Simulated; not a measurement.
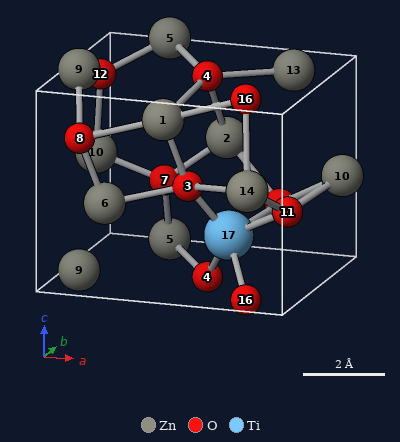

The structure as given in the input (ball-and-stick view of the cell of the calculation, seen slightly off an axis; atoms are numbered from 1 in the order of the input). An atom can appear more than once, as a periodic image.

**Molecular dynamics of TiZn8O8 (part 1 of 4)**

TiZn8O8 (defect cell, 17 atoms in the cell), computed with DFT PBE, scalar-relativistic, plane waves, PAW, PAW set soft_1, no spin polarisation.

The structure derives from an entry of the Crystallography Open Database. It belongs to a series of runs on one base structure; here: dynamics from the last frame of the run before. Figures and captions count atoms from 1; the log counts them from 0 in places.

## Output
```
Warning: md: disabling space-group detection — thermal motion breaks the input geometry's symmetry, so no spatial operation reduces the k-mesh or symmetrises the density; time reversal is kept, so that k and −k are solved as one point where they differ and the mesh holds both, and exact exchange and, on two spinor components, a DFT+U term hold to it where the run has them: on two components no moment then forms, and a state that bears one, which a typed moment (crystal.atoms[].spin; refused beside efield: under a hybrid functional) reaches, can lie lower, under hf by electronvolts; crystal.symmetry.detect: false (a key that needs symmetry detection or time reversal refuses this as the deck is read) with time_reversal: false beside it drops time reversal too
Engine: dft, aarch64-unknown-linux-gnu
Pseudopotentials: kind: paw
Pseudopotential: Zn, paw, valence charge 12, recommended cutoff 420 eV (normal), [file]
Pseudopotential: O, paw, valence charge 6, recommended cutoff 420 eV (normal), [file]
Pseudopotential: Ti, paw, valence charge 12, recommended cutoff 420 eV (normal), [file]
Functional definition: PBE
  parameter kappa = 0.804
  parameter beta = 0.06672455060314922
  exchange = pbe_x(kappa = kappa, mu = beta*pi^2/3)
  correlation = pbe_c(beta = beta)
Crystal: 17 atoms, lattice volume = 190.335 Å³
Basis set: ecut = 420 eV, 3719 PW (Γ), exchange–correlation on 90×80×72 points (8 copies of the dense FFT grid, shifted against one another)
Bands: 95, of which v1, the nominal top of the filled ones, is band 78 counted from 1 (77 counted from 0)
Symmetry: 1 space group operations
k-points: 8
Non-local potential: Zn, projectors of the file, l = 0: 2, l = 1: 2, l = 2: 3, l = 3: 1
Non-local potential: O, projectors of the file, l = 0: 2, l = 1: 2, l = 2: 1
Non-local potential: Ti, projectors of the file, l = 0: 3, l = 1: 2, l = 2: 3, l = 3: 1
PAW form: soft (Blöchl's): semilocal exchange-correlation on the pseudo side does not see the compensation charge
PAW one-centre angular grid: Zn, 590 points (default); XC on 64 Gauss nodes
PAW one-centre angular grid: O, 110 points (default); XC on 64 Gauss nodes
PAW one-centre angular grid: Ti, 590 points (default); XC on 64 Gauss nodes
Initial density: superposition of atomic densities (chi_scale 0.1, normalization cell, long waves kept (reshape's long-wave potential 0.21 eV rms))
Initial wavefunctions: pseudopotential atomic-orbital guess
Functional: x = pbe(κ = 0.804, μ = 0.2195149727645171), c = pbe(β = 0.06672455060314922)
SCF iter   1: F=—  HF=-33593.921266 eV  |F-HF|=—  |Δ(HF+E_count)|=         —  Δρ=9.66e-2  dr2=1.27e1  ethr=3.10e-3  ⟨swp⟩=6.1  Hψ=3312  notcnv=0  defer=8
preconditioner: auto → Resta (q_TF=auto, 2.639 Å⁻¹)  ε∞=8.3  [insulator: Δε(μ)=0.629 eV  Ē_g=12.085 eV  σ=0.050 eV  W_gap=1.00  n_scr=60 (ndim 8)  ℏωp=32.7 eV  f_vac=0.002  D(μ)=0.02/eV (n_scr^D=0)  ε∞_Penn≈8.3]
SCF iter   2: F=—  HF=-33591.209727 eV  |F-HF|=—  |Δ(HF+E_count)|=    2.71e0  Δρ=2.66e-2  dr2=2.25e0  ethr=3.10e-3  ⟨swp⟩=2.1  Hψ=1480  notcnv=0  defer=69
SCF iter   3: F=—  HF=-33590.673110 eV  |F-HF|=—  |Δ(HF+E_count)|=   5.37e-1  Δρ=1.73e-2  dr2=8.87e-1  ethr=1.44e-3  ⟨swp⟩=2.4  Hψ=1454  notcnv=0  defer=63
SCF iter   4: F=—  HF=-33590.531150 eV  |F-HF|=—  |Δ(HF+E_count)|=   1.42e-1  Δρ=8.12e-3  dr2=1.26e-1  ethr=5.69e-4  ⟨swp⟩=3.0  Hψ=1340  notcnv=0  defer=63
SCF iter   5: F=—  HF=-33590.528285 eV  |F-HF|=—  |Δ(HF+E_count)|=   2.86e-3  Δρ=1.78e-3  dr2=8.09e-3  ethr=8.06e-5  ⟨swp⟩=2.8  Hψ=1495  notcnv=0  defer=69
SCF iter   6: F=—  HF=-33590.529297 eV  |F-HF|=—  |Δ(HF+E_count)|=   1.01e-3  Δρ=1.08e-3  dr2=1.86e-3  ethr=5.19e-6  ⟨swp⟩=2.0  Hψ=1246  notcnv=0  defer=69
SCF iter   7: F=—  HF=-33590.530432 eV  |F-HF|=—  |Δ(HF+E_count)|=   1.13e-3  Δρ=9.43e-4  dr2=9.93e-4  ethr=1.19e-6  ⟨swp⟩=2.0  Hψ=1219  notcnv=0  defer=69
SCF iter   8: F=—  HF=-33590.530091 eV  |F-HF|=—  |Δ(HF+E_count)|=   3.41e-4  Δρ=1.92e-4  dr2=5.94e-5  ethr=6.37e-7  ⟨swp⟩=2.0  Hψ=1219  notcnv=0  defer=69
SCF iter   9: F=—  HF=-33590.530240 eV  |F-HF|=—  |Δ(HF+E_count)|=   1.49e-4  Δρ=5.36e-5  dr2=6.41e-6  ethr=3.81e-8  ⟨swp⟩=2.0  Hψ=1219  notcnv=0  defer=69
SCF iter  10: F=—  HF=-33590.530245 eV  |F-HF|=—  |Δ(HF+E_count)|=   5.36e-6  Δρ=2.12e-5  dr2=7.22e-7  ethr=4.11e-9  ⟨swp⟩=2.0  Hψ=1258  notcnv=0  defer=69
SCF iter  11: F=—  HF=-33590.530246 eV  |F-HF|=—  |Δ(HF+E_count)|=   3.89e-7  Δρ=1.93e-5  dr2=3.93e-7  ethr=4.63e-10  ⟨swp⟩=2.0  Hψ=1239  notcnv=0  defer=69
SCF iter  12: F=—  HF=-33590.530245 eV  |F-HF|=—  |Δ(HF+E_count)|=   1.45e-7  Δρ=3.62e-6  dr2=3.45e-8  ethr=2.52e-10  ⟨swp⟩=2.0  Hψ=1219  notcnv=0  defer=69
SCF iter  13: F=-33590.530245 eV  HF=-33590.530245 eV  |F-HF|=5.41e-9  |Δ(HF+E_count)|=   1.17e-8  Δρ=2.03e-6  dr2=7.34e-9  ethr=1.09e-11  ⟨swp⟩=4.0  Hψ=2568  notcnv=0
SCF 1 converged in 13 iterations: F = -33590.530245 eV  dr2 = 7.34e-9
  greatest PAW one-centre occupation: 0.999 electrons in one spin orbital (limit 2), on the Ti atom at site 16 (counted from 0), in its partial waves of l = 0
md step     0: t =     0.00 fs  T =   790.6 K  F+E_penalty+E_count = -33590.53024547 eV  E_kin = 1.737254 eV  (13 SCF iters)
Initial density: handed on by an earlier stage of this run
Initial wavefunctions: those handed on with the density
iter 1 solved again at ethr=1.26e-6 eV; its pass at ethr=3.10e-3 eV (dr2=1.96e-3 eV) is discarded
SCF iter   1: F=—  HF=-33590.539042 eV  |F-HF|=—  |Δ(HF+E_count)|=         —  Δρ=1.42e-3  dr2=2.02e-3  ethr=1.26e-6  ⟨swp⟩=2.8  Hψ=3876  notcnv=0
preconditioner: auto → Resta (q_TF=auto, 2.639 Å⁻¹)  ε∞=9.3  [insulator: Δε(μ)=0.627 eV  Ē_g=11.345 eV  σ=0.050 eV  W_gap=1.00  n_scr=60 (ndim 8)  ℏωp=32.7 eV  f_vac=0.020  D(μ)=0.02/eV (n_scr^D=0)  ε∞_Penn≈9.3]
SCF iter   2: F=—  HF=-33590.538770 eV  |F-HF|=—  |Δ(HF+E_count)|=   2.72e-4  Δρ=7.51e-4  dr2=5.61e-4  ethr=1.26e-6  ⟨swp⟩=2.4  Hψ=1326  notcnv=0
SCF iter   3: F=—  HF=-33590.538724 eV  |F-HF|=—  |Δ(HF+E_count)|=   4.60e-5  Δρ=3.63e-4  dr2=2.16e-4  ethr=3.59e-7  ⟨swp⟩=2.1  Hψ=1319  notcnv=0
SCF iter   4: F=—  HF=-33590.538689 eV  |F-HF|=—  |Δ(HF+E_count)|=   3.48e-5  Δρ=7.51e-5  dr2=1.22e-5  ethr=1.39e-7  ⟨swp⟩=2.1  Hψ=1329  notcnv=0
SCF iter   5: F=—  HF=-33590.538746 eV  |F-HF|=—  |Δ(HF+E_count)|=   5.73e-5  Δρ=4.95e-5  dr2=5.05e-6  ethr=7.84e-9  ⟨swp⟩=2.0  Hψ=1376  notcnv=0
SCF iter   6: F=—  HF=-33590.538746 eV  |F-HF|=—  |Δ(HF+E_count)|=   5.53e-7  Δρ=1.31e-5  dr2=3.77e-7  ethr=3.24e-9  ⟨swp⟩=2.2  Hψ=1043  notcnv=0
SCF iter   7: F=—  HF=-33590.538746 eV  |F-HF|=—  |Δ(HF+E_count)|=   6.57e-8  Δρ=6.22e-6  dr2=8.60e-8  ethr=2.41e-10  ⟨swp⟩=2.0  Hψ=1300  notcnv=0
SCF iter   8: F=—  HF=-33590.538746 eV  |F-HF|=—  |Δ(HF+E_count)|=   6.42e-9  Δρ=4.68e-6  dr2=2.84e-8  ethr=5.52e-11  ⟨swp⟩=2.0  Hψ=1311  notcnv=0
SCF iter   9: F=-33590.538746 eV  HF=-33590.538746 eV  |F-HF|=1.53e-10  |Δ(HF+E_count)|=   2.66e-9  Δρ=1.22e-6  dr2=2.85e-9  ethr=1.09e-11  ⟨swp⟩=4.0  Hψ=2559  notcnv=0
SCF 2 converged in 9 iterations: F = -33590.538746 eV  dr2 = 2.85e-9
md step     1: t =     1.00 fs  T =   738.8 K  F+E_penalty+E_count = -33590.53874558 eV  E_kin = 1.623443 eV  (9 SCF iters)
[... from here on the SCF iterations and repeated set-up lines of each step are left out, up to the last step ...]
md step     2: t =     2.00 fs  T =   775.6 K  F+E_penalty+E_count = -33590.54704533 eV  E_kin = 1.704405 eV  (9 SCF iters)
md step     3: t =     3.00 fs  T =   777.9 K  F+E_penalty+E_count = -33590.55389322 eV  E_kin = 1.709288 eV  (9 SCF iters)
md step     4: t =     4.00 fs  T =   771.2 K  F+E_penalty+E_count = -33590.56185957 eV  E_kin = 1.694638 eV  (9 SCF iters)
md step     5: t =     5.00 fs  T =   782.5 K  F+E_penalty+E_count = -33590.57077276 eV  E_kin = 1.719433 eV  (6 SCF iters)
md step     6: t =     6.00 fs  T =   796.5 K  F+E_penalty+E_count = -33590.58091423 eV  E_kin = 1.750177 eV  (6 SCF iters)
md step     7: t =     7.00 fs  T =   760.0 K  F+E_penalty+E_count = -33590.59212844 eV  E_kin = 1.670139 eV  (6 SCF iters)
md step     8: t =     8.00 fs  T =   776.3 K  F+E_penalty+E_count = -33590.60528172 eV  E_kin = 1.705820 eV  (6 SCF iters)
md step     9: t =     9.00 fs  T =   763.0 K  F+E_penalty+E_count = -33590.62210558 eV  E_kin = 1.676718 eV  (6 SCF iters)
md step    10: t =    10.00 fs  T =   764.9 K  F+E_penalty+E_count = -33590.64434474 eV  E_kin = 1.680802 eV  (9 SCF iters)
md step    11: t =    11.00 fs  T =   749.0 K  F+E_penalty+E_count = -33590.66797271 eV  E_kin = 1.645839 eV  (6 SCF iters)
md step    12: t =    12.00 fs  T =   768.5 K  F+E_penalty+E_count = -33590.69310833 eV  E_kin = 1.688610 eV  (6 SCF iters)
md step    13: t =    13.00 fs  T =   792.9 K  F+E_penalty+E_count = -33590.72111668 eV  E_kin = 1.742295 eV  (6 SCF iters)
md step    14: t =    14.00 fs  T =   824.5 K  F+E_penalty+E_count = -33590.74665274 eV  E_kin = 1.811756 eV  (6 SCF iters)
md step    15: t =    15.00 fs  T =   867.3 K  F+E_penalty+E_count = -33590.76806165 eV  E_kin = 1.905807 eV  (5 SCF iters)
md step    16: t =    16.00 fs  T =   871.5 K  F+E_penalty+E_count = -33590.78674875 eV  E_kin = 1.915054 eV  (6 SCF iters)
md step    17: t =    17.00 fs  T =   888.9 K  F+E_penalty+E_count = -33590.80483842 eV  E_kin = 1.953181 eV  (7 SCF iters)
md step    18: t =    18.00 fs  T =   885.2 K  F+E_penalty+E_count = -33590.81874254 eV  E_kin = 1.945154 eV  (6 SCF iters)
md step    19: t =    19.00 fs  T =   857.9 K  F+E_penalty+E_count = -33590.82786489 eV  E_kin = 1.885212 eV  (6 SCF iters)
md step    20: t =    20.00 fs  T =   890.6 K  F+E_penalty+E_count = -33590.83696722 eV  E_kin = 1.956976 eV  (9 SCF iters)
md step    21: t =    21.00 fs  T =   932.6 K  F+E_penalty+E_count = -33590.84465590 eV  E_kin = 2.049253 eV  (6 SCF iters)
md step    22: t =    22.00 fs  T =   976.1 K  F+E_penalty+E_count = -33590.84450510 eV  E_kin = 2.144858 eV  (6 SCF iters)
md step    23: t =    23.00 fs  T =  1002.2 K  F+E_penalty+E_count = -33590.83207677 eV  E_kin = 2.202191 eV  (6 SCF iters)
md step    24: t =    24.00 fs  T =   992.2 K  F+E_penalty+E_count = -33590.80928401 eV  E_kin = 2.180311 eV  (6 SCF iters)
md step    25: t =    25.00 fs  T =   992.5 K  F+E_penalty+E_count = -33590.77915926 eV  E_kin = 2.180937 eV  (6 SCF iters)
md step    26: t =    26.00 fs  T =   994.1 K  F+E_penalty+E_count = -33590.74419213 eV  E_kin = 2.184565 eV  (6 SCF iters)
md step    27: t =    27.00 fs  T =   955.8 K  F+E_penalty+E_count = -33590.70553903 eV  E_kin = 2.100314 eV  (6 SCF iters)
md step    28: t =    28.00 fs  T =   892.2 K  F+E_penalty+E_count = -33590.66248360 eV  E_kin = 1.960636 eV  (6 SCF iters)
md step    29: t =    29.00 fs  T =   950.3 K  F+E_penalty+E_count = -33590.61445402 eV  E_kin = 2.088311 eV  (6 SCF iters)
md step    30: t =    30.00 fs  T =   859.2 K  F+E_penalty+E_count = -33590.56037488 eV  E_kin = 1.888020 eV  (9 SCF iters)
md step    31: t =    31.00 fs  T =   835.3 K  F+E_penalty+E_count = -33590.50501548 eV  E_kin = 1.835532 eV  (6 SCF iters)
md step    32: t =    32.00 fs  T =   871.8 K  F+E_penalty+E_count = -33590.45152943 eV  E_kin = 1.915656 eV  (6 SCF iters)
md step    33: t =    33.00 fs  T =   883.5 K  F+E_penalty+E_count = -33590.40053188 eV  E_kin = 1.941359 eV  (6 SCF iters)
md step    34: t =    34.00 fs  T =   876.4 K  F+E_penalty+E_count = -33590.35236801 eV  E_kin = 1.925854 eV  (6 SCF iters)
md step    35: t =    35.00 fs  T =   839.9 K  F+E_penalty+E_count = -33590.30811242 eV  E_kin = 1.845514 eV  (6 SCF iters)
md step    36: t =    36.00 fs  T =   799.5 K  F+E_penalty+E_count = -33590.27087700 eV  E_kin = 1.756873 eV  (5 SCF iters)
md step    37: t =    37.00 fs  T =   743.4 K  F+E_penalty+E_count = -33590.23662411 eV  E_kin = 1.633458 eV  (6 SCF iters)
md step    38: t =    38.00 fs  T =   731.7 K  F+E_penalty+E_count = -33590.20737816 eV  E_kin = 1.607866 eV  (5 SCF iters)
md step    39: t =    39.00 fs  T =   717.1 K  F+E_penalty+E_count = -33590.18707904 eV  E_kin = 1.575827 eV  (6 SCF iters)
md step    40: t =    40.00 fs  T =   671.0 K  F+E_penalty+E_count = -33590.17775931 eV  E_kin = 1.474427 eV  (9 SCF iters)
md step    41: t =    41.00 fs  T =   685.3 K  F+E_penalty+E_count = -33590.18333658 eV  E_kin = 1.505913 eV  (6 SCF iters)
md step    42: t =    42.00 fs  T =   711.8 K  F+E_penalty+E_count = -33590.20520392 eV  E_kin = 1.564143 eV  (6 SCF iters)
md step    43: t =    43.00 fs  T =   743.7 K  F+E_penalty+E_count = -33590.24039649 eV  E_kin = 1.634271 eV  (5 SCF iters)
md step    44: t =    44.00 fs  T =   738.4 K  F+E_penalty+E_count = -33590.28379616 eV  E_kin = 1.622645 eV  (6 SCF iters)
md step    45: t =    45.00 fs  T =   778.8 K  F+E_penalty+E_count = -33590.33268959 eV  E_kin = 1.711397 eV  (6 SCF iters)
md step    46: t =    46.00 fs  T =   830.8 K  F+E_penalty+E_count = -33590.38765492 eV  E_kin = 1.825578 eV  (6 SCF iters)
md step    47: t =    47.00 fs  T =   877.5 K  F+E_penalty+E_count = -33590.44656525 eV  E_kin = 1.928188 eV  (6 SCF iters)
md step    48: t =    48.00 fs  T =   916.0 K  F+E_penalty+E_count = -33590.50345925 eV  E_kin = 2.012741 eV  (6 SCF iters)
md step    49: t =    49.00 fs  T =   915.7 K  F+E_penalty+E_count = -33590.55211089 eV  E_kin = 2.012244 eV  (6 SCF iters)
md step    50: t =    50.00 fs  T =   901.8 K  F+E_penalty+E_count = -33590.59085745 eV  E_kin = 1.981706 eV  (9 SCF iters)
md step    51: t =    51.00 fs  T =   887.4 K  F+E_penalty+E_count = -33590.62719656 eV  E_kin = 1.950065 eV  (6 SCF iters)
md step    52: t =    52.00 fs  T =   881.4 K  F+E_penalty+E_count = -33590.66223790 eV  E_kin = 1.936873 eV  (6 SCF iters)
md step    53: t =    53.00 fs  T =   926.3 K  F+E_penalty+E_count = -33590.69087656 eV  E_kin = 2.035379 eV  (6 SCF iters)
md step    54: t =    54.00 fs  T =   933.9 K  F+E_penalty+E_count = -33590.71325850 eV  E_kin = 2.052264 eV  (6 SCF iters)
md step    55: t =    55.00 fs  T =   924.5 K  F+E_penalty+E_count = -33590.72726611 eV  E_kin = 2.031618 eV  (6 SCF iters)
md step    56: t =    56.00 fs  T =   915.7 K  F+E_penalty+E_count = -33590.73048944 eV  E_kin = 2.012181 eV  (6 SCF iters)
md step    57: t =    57.00 fs  T =   928.8 K  F+E_penalty+E_count = -33590.72457231 eV  E_kin = 2.040906 eV  (6 SCF iters)
md step    58: t =    58.00 fs  T =   934.9 K  F+E_penalty+E_count = -33590.71183846 eV  E_kin = 2.054402 eV  (6 SCF iters)
md step    59: t =    59.00 fs  T =   915.7 K  F+E_penalty+E_count = -33590.69072647 eV  E_kin = 2.012092 eV  (6 SCF iters)
md step    60: t =    60.00 fs  T =   929.2 K  F+E_penalty+E_count = -33590.65934201 eV  E_kin = 2.041760 eV  (9 SCF iters)
md step    61: t =    61.00 fs  T =   909.9 K  F+E_penalty+E_count = -33590.62078701 eV  E_kin = 1.999464 eV  (6 SCF iters)
md step    62: t =    62.00 fs  T =   868.0 K  F+E_penalty+E_count = -33590.57841028 eV  E_kin = 1.907254 eV  (6 SCF iters)
md step    63: t =    63.00 fs  T =   904.4 K  F+E_penalty+E_count = -33590.53322303 eV  E_kin = 1.987438 eV  (6 SCF iters)
md step    64: t =    64.00 fs  T =   803.7 K  F+E_penalty+E_count = -33590.48497840 eV  E_kin = 1.766136 eV  (6 SCF iters)
md step    65: t =    65.00 fs  T =   804.8 K  F+E_penalty+E_count = -33590.43557748 eV  E_kin = 1.768396 eV  (6 SCF iters)
md step    66: t =    66.00 fs  T =   776.6 K  F+E_penalty+E_count = -33590.38426978 eV  E_kin = 1.706491 eV  (5 SCF iters)
md step    67: t =    67.00 fs  T =   743.8 K  F+E_penalty+E_count = -33590.33312060 eV  E_kin = 1.634541 eV  (6 SCF iters)
md step    68: t =    68.00 fs  T =   749.9 K  F+E_penalty+E_count = -33590.28460181 eV  E_kin = 1.647832 eV  (6 SCF iters)
md step    69: t =    69.00 fs  T =   828.0 K  F+E_penalty+E_count = -33590.23912628 eV  E_kin = 1.819544 eV  (6 SCF iters)
md step    70: t =    70.00 fs  T =   789.1 K  F+E_penalty+E_count = -33590.19593226 eV  E_kin = 1.734093 eV  (9 SCF iters)
md step    71: t =    71.00 fs  T =   732.2 K  F+E_penalty+E_count = -33590.15973741 eV  E_kin = 1.608971 eV  (6 SCF iters)
md step    72: t =    72.00 fs  T =   730.4 K  F+E_penalty+E_count = -33590.13248652 eV  E_kin = 1.605039 eV  (6 SCF iters)
md step    73: t =    73.00 fs  T =   696.6 K  F+E_penalty+E_count = -33590.11167357 eV  E_kin = 1.530738 eV  (6 SCF iters)
md step    74: t =    74.00 fs  T =   716.0 K  F+E_penalty+E_count = -33590.09666266 eV  E_kin = 1.573395 eV  (5 SCF iters)
md step    75: t =    75.00 fs  T =   679.2 K  F+E_penalty+E_count = -33590.08689586 eV  E_kin = 1.492386 eV  (6 SCF iters)
md step    76: t =    76.00 fs  T =   704.0 K  F+E_penalty+E_count = -33590.08435336 eV  E_kin = 1.546876 eV  (5 SCF iters)
```

Run time: the PBE dynamics run behind this (17 atoms in its input) took 21 min on one thread of Arm Neoverse V2, with a peak memory of 0.59 GiB. Launch command: `dft run input.yaml --threads 1 --pin off --max-ram 3072MiB --backend cpu --events-out ev --progress --plain --runs-dir out`. The host was shared, so the time is rough. The program was a development build.
